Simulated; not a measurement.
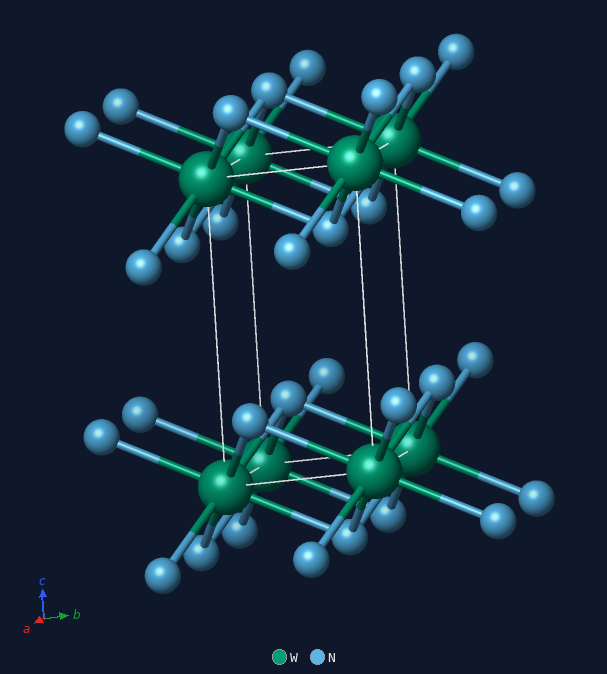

An orthographic ball-and-stick view of the structure, slightly off an axis. The lines enclose the cell (the run's own, in a reduced setting); boundary atoms appear with their images. A few atoms beyond the faces are included.

```
CELL_PARAMETERS angstrom
-1.50296 2.60320 0.00000
-3.00591 0.00000 0.00000
-1.50296 0.86773 4.74264
ATOMIC_POSITIONS crystal
W 0.00000 0.00000 0.00000
N 0.73980 0.73980 0.78059
N 0.26020 0.26020 0.21941
```

Results below were computed with an electronic-structure code, DFT PBEsol, scalar-relativistic, plane waves, PAW; the settings were plane-wave cutoff 420 eV, k-points about 0.20 Å⁻¹ apart, Gaussian smearing of 0.01 eV, no spin polarisation.

> What net charge does each kind of atom have (Bader)?

W +2.47 e; N -1.23 e.

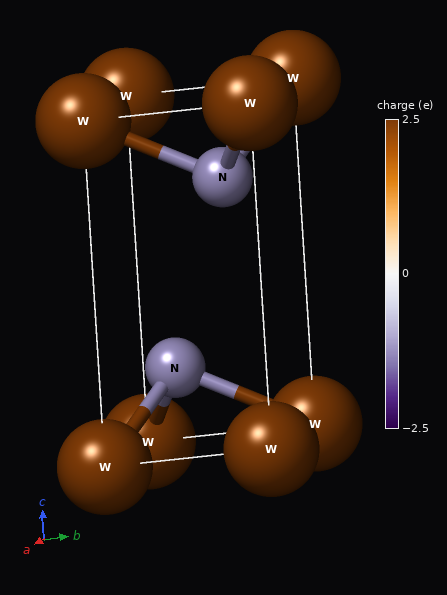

The atoms coloured by those charges.

Its origin is a structure as deposited in the Crystallography Open Database. Earlier steps of the study may have refined or changed the cell and positions. The program was used for an electronic-structure calculation on it.

Time and hardware: the PBEsol single point behind this (3 atoms in its input) needed 2 min of wall time on one thread of Intel Xeon at 2.5 GHz (Skylake/Cascade Lake), with a peak memory of 0.51 GiB. The host was shared with other jobs. The program was a development build.
